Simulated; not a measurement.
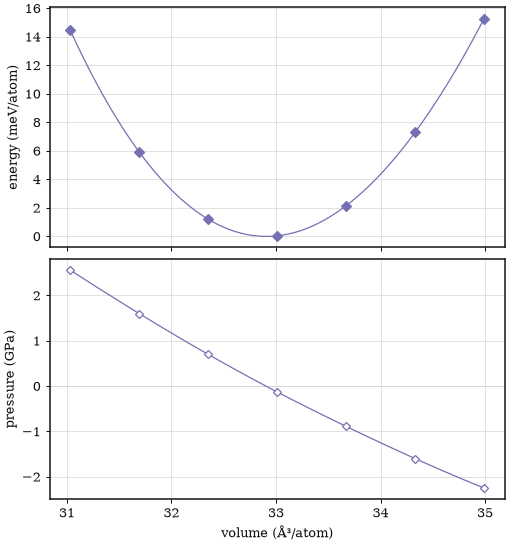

Plotted: energy and pressure against volume for Y, space group P6_3/mmc (No. 194).

Cell as given: a = 3.647 Å, b = 3.647 Å, c = 5.731 Å, α = 90.00°, β = 90.00°, γ = 120.00°; 2 atoms.

Method: plane-wave DFT, no spin polarisation; energies at scaled volumes of the given cell, shape and fractions fixed, counted from the fit's minimum, third-order Birch-Murnaghan fit. Level: PBE.

- k mesh: 8×8×5
- occupations: Fermi–Dirac
- smearing width: 0.05 eV
- potentials: JTH PAW
- wave cutoff: 900 eV
- density cutoff: 3600 eV

The numbers behind the figure:

```csv
volume (Å³/atom),energy (meV/atom),pressure (GPa)
31.03,14.46,2.56
31.69,5.92,1.60
32.35,1.21,0.70
33.01,0.04,-0.13
33.67,2.16,-0.89
34.33,7.32,-1.60
34.99,15.28,-2.25
```

Caveats: the atomic fractions, and in a volume scan the shape, are frozen while scaling, which makes layered, chain and framework solids too stiff.

Timing: the PBE equation of state behind this (2 atoms in its input) took 21 s (wall time) on 2 threads of Arm Neoverse V1. The host was shared with other jobs. The program was a development build.
